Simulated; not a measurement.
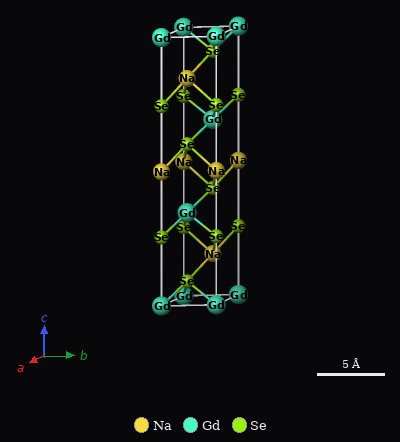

The input geometry (ball-and-stick view of the cell 3 times as large as that of the calculation, set on its symmetry axes, seen slightly off an axis). An atom can appear more than once, as a periodic image.

Run report: NaGdSe2, single-point calculation (part 1 of 2)

System: NaGdSe2 (R-3m, 4 atoms in the cell).
Method: DFT, PBE, plane waves, PAW, Ueff = 4 eV on Gd f, spin-polarised.

The structure derives from a Materials Project entry. It belongs to a series of runs on one base structure; here: U = 4 eV on Gd f, around-mean-field double counting, PAW files.

## Output
```
basis.fft_grid_basis auto: the FFT boxes are laid along the combinations [[1, -1, 0], [0, 1, 0], [0, -1, 1]] of the cell's own vectors, 4.171, 7.320 and 4.171 Å long. The dense box has 30×50×30 points. Along the cell's own vectors, as sized, it would have 50×50×50, 2.78 times as many. Of the 12 symmetry operations that the crystal satisfies within crystal.symmetry.tolerance (time reversal apart; of a slab, those that keep its plane) the dense box along the cell's own vectors carries 12, and the one as laid loses 8 of those. basis.fft_grid_basis: typed keeps the cell's own vectors: state it where this run's energies or levels are differenced outside the engine with another run's, or held beside a run that keeps those vectors. Those combinations have planes normal to reciprocal vector 3, as the cell's own vectors have. Each planar average written beside output.write_density, output.write_potential has a row for each plane of the box: 30. The volumetric files lie along those combinations, not along the cell's own vectors: a cube or XSF file states them, and fields.json those of NumPy files.
Na: projections on atomic orbitals take those of the free atom [He] 2s2 2p6 3s1, of charge +0.00 (hamiltonian.pseudopotentials.projection_atoms); the dataset's partial waves leave at most 1.8e-8 of an orbital's norm unspanned inside its sphere
Gd: projections on atomic orbitals take those of the free atom [Kr 4d10] 4f7 5s2 5p6 5d1 6s2, of charge +0.00 (hamiltonian.pseudopotentials.projection_atoms); the dataset's partial waves leave at most 2.5e-4 of an orbital's norm unspanned inside its sphere
Se: projections on atomic orbitals take those of the free atom [Ar] 3d10 4s2 4p4, of charge +0.00 (hamiltonian.pseudopotentials.projection_atoms); the dataset's partial waves leave at most 2.3e-6 of an orbital's norm unspanned inside its sphere
Engine: dft, aarch64-unknown-linux-gnu
Pseudopotentials: kind: paw
Pseudopotential: Na, paw, valence charge 9, recommended cutoff 420 eV (normal), Na.paw
Pseudopotential: Gd, paw, valence charge 18, recommended cutoff 420 eV (normal), Gd.paw
Pseudopotential: Se, paw, valence charge 16, recommended cutoff 420 eV (normal), Se.paw
Functional definition: PBE
  parameter kappa = 0.804
  parameter beta = 0.06672455060314922
  exchange = pbe_x(kappa = kappa, mu = beta*pi^2/3)
  correlation = pbe_c(beta = beta)
Crystal: 4 atoms, lattice volume = 104.130 Å³
Basis set: ecut = 420 eV, 2015 PW (Γ), FFT grids on a1−a2, a2, −a2+a3, exchange–correlation on 60×100×60 points (8 copies of the dense FFT grid, shifted against one another)
Bands: 40, of which v1, the nominal top of the filled ones, is band 30 counted from 1 (29 counted from 0)
Symmetry: 12 space group operations
Space group: R-3m (ITA 166), of the structure as read, at distance tolerance 4.7e-5 Å
Magnetic group: BNS 166.97 (UNI 1327), of the structure as read, at distance tolerance 4.7e-5 Å
k-points: 32 of 216
Non-local potential: Na, projectors of the file, l = 0: 3, l = 1: 2, l = 2: 1
Non-local potential: Gd, projectors of the file, l = 0: 3, l = 1: 2, l = 2: 2, l = 3: 3
Non-local potential: Se, projectors of the file, l = 0: 2, l = 1: 2, l = 2: 3, l = 3: 1
PAW form: soft (Blöchl's): semilocal exchange-correlation on the pseudo side does not see the compensation charge
PAW one-centre angular grid: Na, 110 points (default); XC on 64 Gauss nodes
PAW one-centre angular grid: Gd, 590 points (default); XC on 64 Gauss nodes
PAW one-centre angular grid: Se, 590 points (default); XC on 64 Gauss nodes
Initial density: superposition of atomic densities (chi_scale 0.1, normalization cell, long waves kept (reshape's long-wave potential 0.02 eV rms))
Starting moments: Σ|m| = 7 μB on 1 of 4 sites
Initial wavefunctions: pseudopotential atomic-orbital guess
Functional: x = pbe(κ = 0.804, μ = 0.2195149727645171), c = pbe(β = 0.06672455060314922)
SCF iter   1: F=—  HF=-21777.050684 eV  |F-HF|=—  |Δ(HF+E_count)|=         —  Δρ=4.62e-1 (↑1.62e-1 ↓4.62e-1)  dr2=5.06e2  dr2_m=2.57e1  M=1.208 μB ∫|m|=1.219 μB  β_m=0.30  ethr=3.10e-3  ⟨swp⟩=5.9  Hψ=9399  notcnv=0
preconditioner: auto → Kerker (q_TF=auto, 2.482 Å⁻¹)  [metal: Δε(μ)=0.010 eV  Ē_g=7.870 eV  σ=0.020 eV  W_gap=0.12  n_scr=28 (ndim 8)  ℏωp=17.5 eV  f_vac=0.001  D(μ)=2.82/eV (n_scr^D=22)]
spin=Collinear: Kerker preconditioning applied to the charge; magnetization (m = ρ↑ − ρ↓) channel mixes plain (no charge-response kernel on spin).
SCF iter   2: F=—  HF=-21869.319207 eV  |F-HF|=—  |Δ(HF+E_count)|=    9.23e1  Δρ=4.89e-1 (↑4.89e-1 ↓2.85e-1)  dr2=6.30e2  dr2_m=1.16e1  M=0.826 μB ∫|m|=0.897 μB  β_m=0.30  ethr=3.10e-3  ⟨swp⟩=7.9  Hψ=8436  notcnv=0  defer=238
SCF iter   3: F=—  HF=-21767.819853 eV  |F-HF|=—  |Δ(HF+E_count)|=    1.01e2  Δρ=2.61e-1 (↑7.25e-2 ↓2.61e-1)  dr2=9.86e1  dr2_m=9.15e0  M=5.127 μB ∫|m|=5.186 μB  β_m=1.00  ethr=3.10e-3  ⟨swp⟩=5.2  Hψ=7044  notcnv=0  defer=135
SCF iter   4: F=—  HF=-21893.072911 eV  |F-HF|=—  |Δ(HF+E_count)|=    1.25e2  Δρ=5.48e-1 (↑2.24e-1 ↓5.48e-1)  dr2=6.74e2  dr2_m=2.61e1  M=0.874 μB ∫|m|=0.884 μB  β_m=0.30  ethr=3.10e-3  ⟨swp⟩=5.1  Hψ=8339  notcnv=0  defer=262
SCF iter   5: F=—  HF=-21759.804471 eV  |F-HF|=—  |Δ(HF+E_count)|=    1.33e2  Δρ=2.00e-1 (↑2.00e-1 ↓4.27e-2)  dr2=4.38e1  dr2_m=1.06e1  M=4.592 μB ∫|m|=4.800 μB  β_m=1.00  ethr=3.10e-3  ⟨swp⟩=6.1  Hψ=7336  notcnv=0  defer=183
SCF iter   6: F=—  HF=-21759.520325 eV  |F-HF|=—  |Δ(HF+E_count)|=   2.84e-1  Δρ=1.42e-1 (↑1.36e-1 ↓1.42e-1)  dr2=1.20e0  dr2_m=1.83e1  M=6.997 μB ∫|m|=6.998 μB  β_m=1.00  ethr=3.10e-3  ⟨swp⟩=3.8  Hψ=5307  notcnv=0  defer=146
SCF iter   7: F=—  HF=-21757.383130 eV  |F-HF|=—  |Δ(HF+E_count)|=    2.14e0  Δρ=3.01e-2 (↑2.18e-2 ↓3.01e-2)  dr2=2.94e0  dr2_m=2.26e-2  M=7.000 μB ∫|m|=7.135 μB  β_m=1.00  ethr=2.04e-3  ⟨swp⟩=3.7  Hψ=5484  notcnv=0  defer=208
SCF iter   8: F=—  HF=-21771.945619 eV  |F-HF|=—  |Δ(HF+E_count)|=    1.46e1  Δρ=4.25e-1 (↑4.25e-1 ↓5.26e-2)  dr2=2.21e2  dr2_m=3.42e1  M=3.552 μB ∫|m|=3.595 μB  β_m=0.30  ethr=2.04e-3  ⟨swp⟩=5.5  Hψ=7372  notcnv=0  defer=243
SCF iter   9: F=—  HF=-21760.778794 eV  |F-HF|=—  |Δ(HF+E_count)|=    1.12e1  Δρ=6.05e-2 (↑5.37e-2 ↓6.05e-2)  dr2=4.11e-1  dr2_m=3.08e0  M=7.000 μB ∫|m|=7.049 μB  β_m=1.00  ethr=2.04e-3  ⟨swp⟩=5.7  Hψ=7839  notcnv=0  defer=212
SCF iter  10: F=—  HF=-21760.655377 eV  |F-HF|=—  |Δ(HF+E_count)|=   1.23e-1  Δρ=1.14e-2 (↑6.11e-3 ↓1.14e-2)  dr2=4.35e-1  dr2_m=7.62e-3  M=7.000 μB ∫|m|=7.095 μB  β_m=1.00  ethr=6.97e-4  ⟨swp⟩=3.2  Hψ=4887  notcnv=0  defer=252
SCF iter  11: F=—  HF=-21762.152033 eV  |F-HF|=—  |Δ(HF+E_count)|=    1.50e0  Δρ=1.00e-2 (↑1.00e-2 ↓8.13e-3)  dr2=2.75e-1  dr2_m=1.03e-3  M=7.000 μB ∫|m|=7.090 μB  β_m=0.30  ethr=6.97e-4  ⟨swp⟩=3.2  Hψ=4073  notcnv=0  defer=249
Mixer restart at iter 11: flushing history
spin-set hold released at iteration 11 (site moments contracting): the magnetisation degrees of freedom join the quasi-Newton model from the next iteration; the mixer history was flushed
SCF iter  12: F=—  HF=-21762.883423 eV  |F-HF|=—  |Δ(HF+E_count)|=   7.31e-1  Δρ=4.81e-3 (↑4.81e-3 ↓3.18e-3)  dr2=5.12e-2  dr2_m=1.45e-3  M=7.000 μB ∫|m|=7.050 μB  β_m=0.65  ethr=4.67e-4  ⟨swp⟩=3.5  Hψ=4123  notcnv=0  defer=255
SCF iter  13: F=—  HF=-21763.821629 eV  |F-HF|=—  |Δ(HF+E_count)|=   9.38e-1  Δρ=8.51e-3 (↑8.48e-3 ↓8.51e-3)  dr2=3.07e-1  dr2_m=1.68e-3  M=7.000 μB ∫|m|=7.097 μB  β_m=0.51  ethr=8.67e-5  ⟨swp⟩=5.3  Hψ=5867  notcnv=0  defer=254
SCF iter  14: F=—  HF=-21763.653500 eV  |F-HF|=—  |Δ(HF+E_count)|=   1.68e-1  Δρ=1.78e-3 (↑1.04e-3 ↓1.78e-3)  dr2=1.14e-2  dr2_m=2.54e-4  M=7.000 μB ∫|m|=7.054 μB  β_m=0.76  ethr=8.67e-5  ⟨swp⟩=4.9  Hψ=5556  notcnv=0  defer=254
SCF iter  15: F=—  HF=-21763.650772 eV  |F-HF|=—  |Δ(HF+E_count)|=   2.73e-3  Δρ=3.64e-4 (↑3.44e-4 ↓3.64e-4)  dr2=7.08e-4  dr2_m=3.38e-5  M=7.000 μB ∫|m|=7.045 μB  β_m=0.83  ethr=1.93e-5  ⟨swp⟩=3.1  Hψ=4569  notcnv=0  defer=255
SCF iter  16: F=—  HF=-21763.650788 eV  |F-HF|=—  |Δ(HF+E_count)|=   1.66e-5  Δρ=2.35e-4 (↑1.42e-4 ↓2.35e-4)  dr2=1.49e-4  dr2_m=1.34e-5  M=7.000 μB ∫|m|=7.042 μB  β_m=0.91  ethr=1.20e-6  ⟨swp⟩=2.3  Hψ=4152  notcnv=0  defer=254
SCF iter  17: F=—  HF=-21763.650854 eV  |F-HF|=—  |Δ(HF+E_count)|=   6.55e-5  Δρ=8.14e-5 (↑6.31e-5 ↓8.14e-5)  dr2=1.79e-5  dr2_m=2.79e-7  M=7.000 μB ∫|m|=7.041 μB  β_m=0.77  ethr=2.52e-7  ⟨swp⟩=2.0  Hψ=4150  notcnv=0  defer=254
SCF iter  18: F=—  HF=-21763.650827 eV  |F-HF|=—  |Δ(HF+E_count)|=   2.63e-5  Δρ=3.44e-5 (↑3.44e-5 ↓2.82e-5)  dr2=5.95e-6  dr2_m=5.01e-8  M=7.000 μB ∫|m|=7.041 μB  β_m=0.88  ethr=3.03e-8  ⟨swp⟩=2.0  Hψ=4298  notcnv=0  defer=254
SCF iter  19: F=—  HF=-21763.650830 eV  |F-HF|=—  |Δ(HF+E_count)|=   2.83e-6  Δρ=3.35e-5 (↑1.09e-5 ↓3.35e-5)  dr2=2.00e-6  dr2_m=1.93e-7  M=7.000 μB ∫|m|=7.041 μB  β_m=0.94  ethr=1.01e-8  ⟨swp⟩=2.0  Hψ=3490  notcnv=0  defer=254
SCF iter  20: F=—  HF=-21763.650830 eV  |F-HF|=—  |Δ(HF+E_count)|=   1.82e-7  Δρ=4.53e-6 (↑3.50e-6 ↓4.53e-6)  dr2=8.10e-8  dr2_m=4.73e-9  M=7.000 μB ∫|m|=7.041 μB  β_m=0.97  ethr=1.69e-10  ⟨swp⟩=15.4  Hψ=22560  notcnv=0
iter 21 met the thresholds in force, and the SCF goes on: an eigenvalue changes by 0.66 meV, over its tolerance of 0.50 meV (output.eigenvalues, Limitations)
SCF iter  21: F=-21763.650831 eV  HF=-21763.650831 eV  |F-HF|=7.65e-9  |Δ(HF+E_count)|=   4.30e-8  Δρ=3.17e-6 (↑1.53e-6 ↓3.17e-6)  dr2=2.39e-8  dr2_m=1.51e-9  M=7.000 μB ∫|m|=7.041 μB  β_m=0.99  ethr=1.37e-10  ⟨swp⟩=8.2  Hψ=15236  notcnv=0
SCF iter  22: F=-21763.650831 eV  HF=-21763.650831 eV  |F-HF|=5.68e-10  |Δ(HF+E_count)|=  5.38e-10  Δρ=8.77e-7 (↑8.24e-7 ↓8.77e-7)  dr2=3.80e-9  dr2_m=1.21e-11  M=7.000 μB ∫|m|=7.041 μB  ethr=4.05e-11  ⟨swp⟩=5.4  Hψ=14402  notcnv=0
SCF 1 converged in 22 iterations: F = -21763.650831 eV  dr2 = 3.80e-9
  greatest PAW one-centre occupation: 1.000 electrons in one spin orbital (limit 2), on the Se atom at site 3 (counted from 0), in its partial waves of l = 2
```

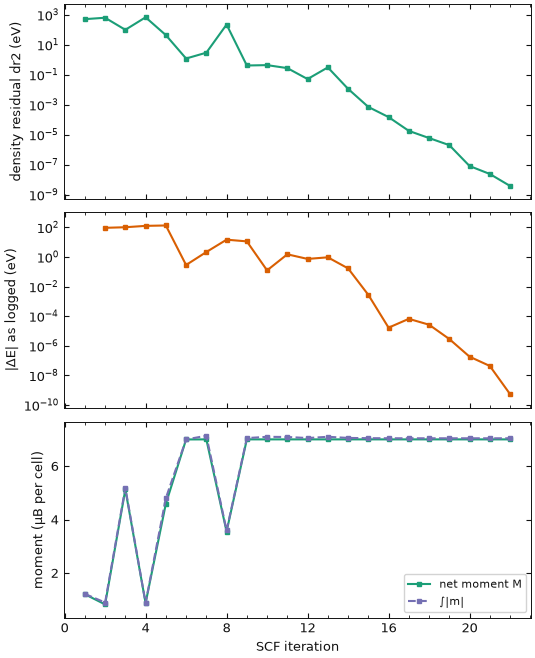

Convergence of the self-consistent field: density residual dr2, size of the energy change and magnetic moment against the SCF iteration. The residual falls unevenly and jumps up by a factor of two or more 4 times on the way down. The net moment goes from 1.2 to 7.0 μB per cell.

```
SCF converged after 22 iterations
an eigenvalue changed by more than its tolerance at an iteration that met the thresholds in force, so the SCF went on 1 time: the last check found none over its tolerance
Magnetization: 7.0000 μB (33.0000 up, 26.0000 down)
Absolute magnetization: 7.0406 μB (∫|ρ↑−ρ↓|, with the PAW one-centre terms)
Spin contamination: 0.0112 ħ² per cell (⟨S²⟩ above its minimum at these occupations)
Per-site moments (μB) at R_I (Å): [(-0.0012640684277018743, 1.2504374328635501), (6.905333090542262, 1.1959393282933317), (-0.004005202904482843, 1.1959393282933317), (-0.004005202904482728, 1.195939328293332)]
Free energy (F): -21763.650831 eV
Harris-Foulkes:  -21763.650831 eV  (|F-HF|=5.68e-10)
Internal energy: -21763.650831 eV  (E = F + TS)
E sigma→0 (E₀):  -21763.650831 eV
Fermi energy:    8.153979 eV
--- Per-component energies (eV) ---
  E_band       = -1019.628701
  E_kinetic    = 762.437321
  E_local      = -8611.525673  (includes V_loc(G=0)·N_el)
  E_nonlocal   = -787.534960
  E_hartree    = 3911.976274
  E_xc         = -482.963478
  E_vxc        = -502.369119  (∫ρ·V_xc dr)
  E_hubbard    = -0.002988  (on-site DFT+U / exact-exchange correction)
  E_vhub       = -0.005976  (the Hubbard potential's part of the band-sum identity)
  E_paw        = -10534.844659  (= ΣΔE_a)
  E_vpaw       = 295.421860  (= ΣTr[D̂ρ^β])
  E_aug_tail   = -0.001216  (compensation charges beyond the density's cutoff)
  E_ewald      = -6021.191451
  E_smearing   = -0.000000  (= −TS)
  E_closure    = -0.000000  (closes the sum)
  Σ components = -21763.650831   (vs F -21763.650831, Δ=0.00e0)
DFT+U double counting: amf (around mean field; hamiltonian.hubbard.double_counting)
--- Forces (eV/Å), atoms counted from 1 ---
  atom   1  Na     0.00000000     0.00000000     0.00000000
  atom   2  Gd     0.00000000     0.00000000     0.00000000
  atom   3  Se     0.00000000    -0.00000000    -0.01168765
  atom   4  Se     0.00000000     0.00000000     0.01168765
  max |Σ_I F_I| component: 3.16e-30 eV/Å
--- Stress (GPa, compression-positive) ---
        0.837083       0.000000       0.000000
        0.000000       0.837083      -0.000000
        0.000000      -0.000000       0.802728
  P = ⅓ Tr σ = 0.8256 GPa (8.256 kbar)
--- Band table (eV; the first three rows and the last of 64) ---
  k-point 0 ↑: bands = ["-43.4926", "-38.5456", "-38.5456", "-38.5455", "-38.5455", "-38.5409", "-38.5408", "-38.5398", "-38.5398", "-38.5397", "-38.5397", "-36.8077", "-15.4126", "-15.4091", "-15.4091", "-14.2907", "-14.1581", "-14.1581", "-4.4831", "-3.7101", "3.6955", "3.6955", "3.7136", "3.7248", "3.7477", "3.7477", "3.7846", "4.0176", "5.7727", "5.7727", "7.4411", "7.5406", "7.5406", "10.2913", "10.2913", "10.5948", "10.6725", "12.2352", "12.6752", "12.6752"]
  k-point 1 ↑: bands = ["-43.4925", "-38.5459", "-38.5456", "-38.5456", "-38.5455", "-38.5409", "-38.5408", "-38.5398", "-38.5397", "-38.5397", "-38.5396", "-36.8057", "-15.4119", "-15.4116", "-15.4097", "-14.2789", "-14.2044", "-14.1674", "-4.3181", "-3.7427", "3.6930", "3.7060", "3.7233", "3.7241", "3.7302", "3.7460", "3.7686", "4.3442", "5.4706", "5.8463", "6.3815", "7.1949", "7.3565", "10.1155", "10.8196", "10.8528", "11.6286", "12.2528", "12.6327", "13.6782"]
  k-point 2 ↑: bands = ["-43.4924", "-38.5464", "-38.5456", "-38.5456", "-38.5455", "-38.5408", "-38.5408", "-38.5397", "-38.5397", "-38.5397", "-38.5396", "-36.8018", "-15.4171", "-15.4109", "-15.4101", "-14.2969", "-14.2530", "-14.1860", "-4.0188", "-3.7533", "3.6955", "3.7151", "3.7203", "3.7344", "3.7419", "3.7528", "3.7579", "4.7262", "5.0942", "5.4113", "5.8644", "6.6634", "6.8526", "9.7563", "11.5838", "11.6093", "12.1496", "12.8411", "13.3728", "14.1536"]
  k-point 31 ↓: bands = ["-43.4932", "-38.5467", "-38.5467", "-38.5466", "-38.5466", "-38.5416", "-38.5416", "-38.5411", "-38.5411", "-38.5410", "-38.5410", "-33.7588", "-15.4131", "-15.4096", "-15.4096", "-12.1324", "-11.9379", "-11.9379", "-4.3080", "-3.8115", "4.9949", "5.6641", "5.9961", "5.9961", "7.0512", "7.0512", "8.9166", "8.9841", "8.9841", "9.0450", "9.0608", "9.2417", "9.2417", "10.9017", "11.0278", "11.0278", "12.5848", "13.1389", "13.3402", "13.3402"]
Occupation matrices written to [file]
--- Löwdin populations: 4 sites ---
  site symbol       q [e]    m [muB]
     0     Na      8.3282    -0.0027
     1     Gd     17.4027     6.9947
     2     Se     16.5933     0.0022
     3     Se     16.5933     0.0022
  spilling = 0.001398 (of n_electrons = 59.000000)
```

The run behind this (4 atoms in its input) took 27 s of wall time on 2 threads of Arm Neoverse V2, with a peak memory of 0.61 GiB. Command: `dft run input.yaml --threads 2 --pin off --max-ram 6144MiB --backend cpu --events-out ev --progress --plain --runs-dir out`. The host was shared, so the time is rough. The program was a development build.
